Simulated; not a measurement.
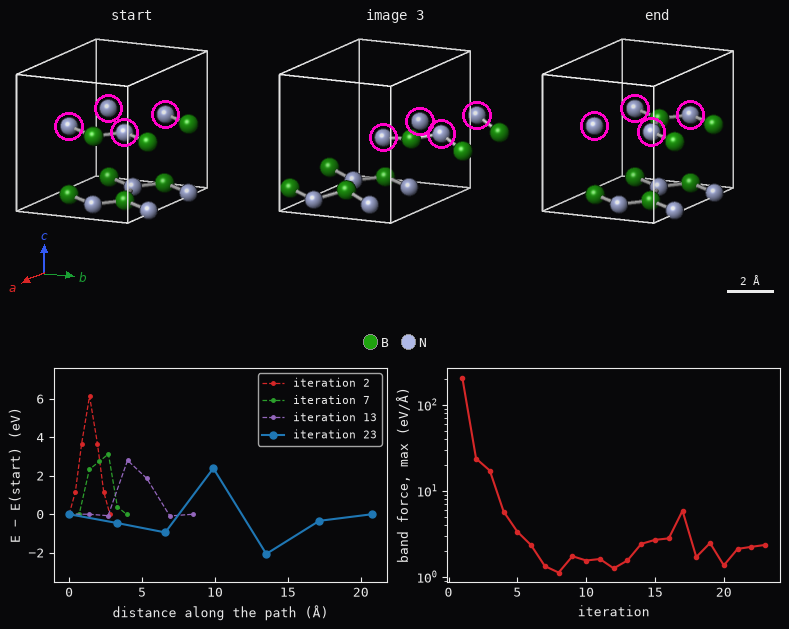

NEB run on a defect cell of composition B7N8 (cell charge −3) with a B vacancy (15 atoms in the cell). Images are numbered from 0 (start) to 6 (end). The plot follows the band through its iterations. The picture is a ball-and-stick view of the simulation cell (origin moved), seen from a free direction. The atoms that move most are ringed. Bonds to atoms that aren't drawn are left out.

All numbers below come from DFT PBE+D3(BJ), scalar-relativistic, plane waves, PAW.

Input file:
```yaml
crystal:
  lattice:
    - [-2.506438092, -4.3412781215, 0.0]
    - [-2.5064380921, 4.3412781214, 0.0]
    - [0.0, 0.0, -6.6168481391]
  atoms:
    - { symbol: B, position: [0.32489538, 0.66244769, 0.75] }
    - { symbol: B, position: [0.83755231, 0.17510462, 0.75] }
    - { symbol: B, position: [0.83755231, 0.66244769, 0.75] }
    - { symbol: B, position: [0.167197321, 0.8343946421, 0.25] }
    - { symbol: B, position: [0.167197321, 0.332802679, 0.25] }
    - { symbol: B, position: [0.6666666667, 0.8333333333, 0.25] }
    - { symbol: B, position: [0.6656053579, 0.332802679, 0.25] }
    - { symbol: "N", position: [0.3333333333, 0.1666666667, 0.25] }
    - { symbol: "N", position: [0.3336521455, 0.6668260728, 0.25] }
    - { symbol: "N", position: [0.8331739272, 0.1663478545, 0.25] }
    - { symbol: "N", position: [0.8331739272, 0.6668260728, 0.25] }
    - { symbol: "N", position: [0.1620156803, 0.8240313607, 0.75] }
    - { symbol: "N", position: [0.1620156803, 0.3379843197, 0.75] }
    - { symbol: "N", position: [0.6666666667, 0.8333333333, 0.75] }
    - { symbol: "N", position: [0.6759686393, 0.3379843197, 0.75] }
total_charge: -3
basis:
  ecutwfc: 420
kpoints:
  mp_grid: { grid: [6, 6, 4] }
hamiltonian:
  xc: pbe
  dispersion: d3bj
scf:
  occupations: { method: gaussian, width: 0.05 }
output:
  forces: true
neb:
  images: 5
  f_tol: 0.05
  max_iterations: 60
  order_check: false
  final_atoms:
    - { symbol: B, position: [0.3375522081, 0.6624477919, 0.75] }
    - { symbol: B, position: [0.3375522081, 0.1751044162, 0.75] }
    - { symbol: B, position: [0.8248955838, 0.6624477919, 0.75] }
    - { symbol: B, position: [0.1666666667, 0.8333333333, 0.25] }
    - { symbol: B, position: [0.1656053859, 0.3328026929, 0.25] }
    - { symbol: B, position: [0.6671973071, 0.8343946141, 0.25] }
    - { symbol: B, position: [0.6671973071, 0.3328026929, 0.25] }
    - { symbol: "N", position: [0.3331739445, 0.1663478889, 0.25] }
    - { symbol: "N", position: [0.3331739445, 0.6668260555, 0.25] }
    - { symbol: "N", position: [0.8333333333, 0.1666666667, 0.25] }
    - { symbol: "N", position: [0.8336521111, 0.6668260555, 0.25] }
    - { symbol: "N", position: [0.1666666667, 0.8333333333, 0.75] }
    - { symbol: "N", position: [0.1759687861, 0.337984393, 0.75] }
    - { symbol: "N", position: [0.662015607, 0.8240312139, 0.75] }
    - { symbol: "N", position: [0.662015607, 0.337984393, 0.75] }
  climbing: false
```

Command:
```bash
dft run input.yaml --threads 4 --pin off --max-ram 9216MiB --backend cpu --events-out ev --progress --plain --runs-dir out
```

Judge this run.

Answer. The result isn't final. The run hit its time limit after 23 iterations, unconverged. The largest component of the band force went from 210 to 2.4 eV/Å. The barrier read from it is provisional: over the last two iterations the highest image moved from 2.27 eV to 2.39 eV. The first iteration put the highest image at 44.76 eV. Relative to the start the highest point is image 3 at +2.39 eV and the end lies at 0.00 eV, but the profile dips to −2.06 eV at image 4 on the way, so there may be an intermediate minimum, or an end is no minimum.

Limits of the set-up: the periodic images lie only 5.0 Å apart, so the values are limited by the cell's size; the cell is charged, on a uniform background, and energies carry no finite-size correction.

Cost: 33 min on 4 threads of Arm Neoverse V2, on a shared host, peak memory 2.5 GiB.
